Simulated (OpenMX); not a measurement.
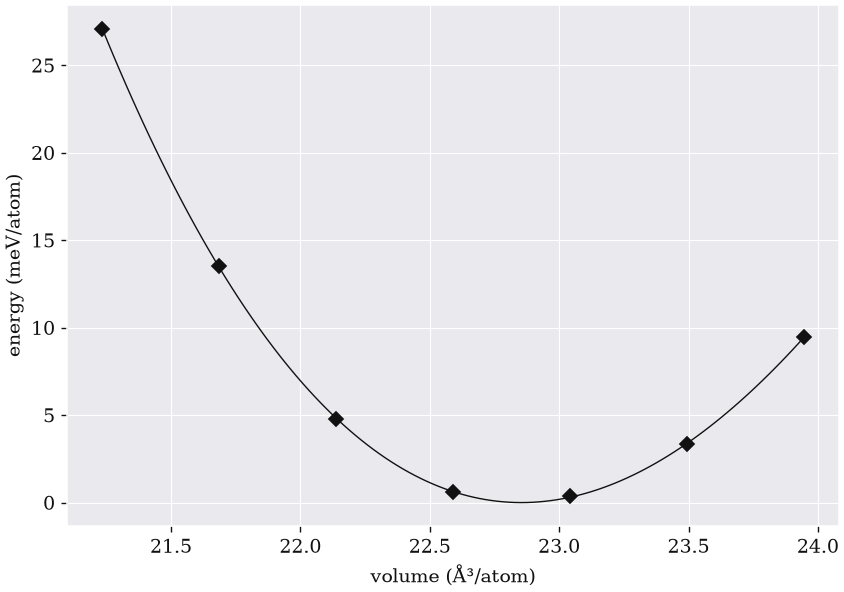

Energy against volume for GaAs, space group F-43m (No. 216).

A third-order Birch–Murnaghan fit gives V0 = 22.85 Å³/atom, B0 = 64.3 GPa and B′ = 5.6. The energy is 27.07 meV/atom at volume 21.23 Å³/atom and 9.45 meV/atom at 23.95 Å³/atom; the lowest computed point is at volume 23.04 Å³/atom (0.39 meV/atom), and no other minimum shows.

Computed with OpenMX 3.8.5: DFT in numerical atomic orbitals with pseudopotentials, no spin polarisation; energies at scaled volumes of the given cell, shape and fractions fixed, counted from the fit's minimum, third-order Birch-Murnaghan fit. Level: LDA.

```csv
setting,value
k mesh,9×9×9
occupations,Fermi–Dirac
smearing width,0.05 eV
potentials,OpenMX 2013 LDA set
program settings,"basis standard, basis files As As7.0-s3p2d2, basis files Ga Ga7.0-s3p2d2, grid cutoff 6802.85 eV, grid points 45-45-45"
```

Cell as given: a = 3.998 Å, b = 3.998 Å, c = 3.998 Å, α = 60.00°, β = 60.00°, γ = 60.00°; 2 atoms.

Limits of the calculation: few d functions beyond semicore.

Cost: 7 of the runs behind this (LDA single point; inputs of 2 atoms) took 74 to 88 s of wall time each (median 87 s), on one thread of Intel Xeon 6975P-C (Granite Rapids). Launch command: `openmx GaAs.dat -nt 1 > GaAs.std`. The hosts were shared, so the times are rough.
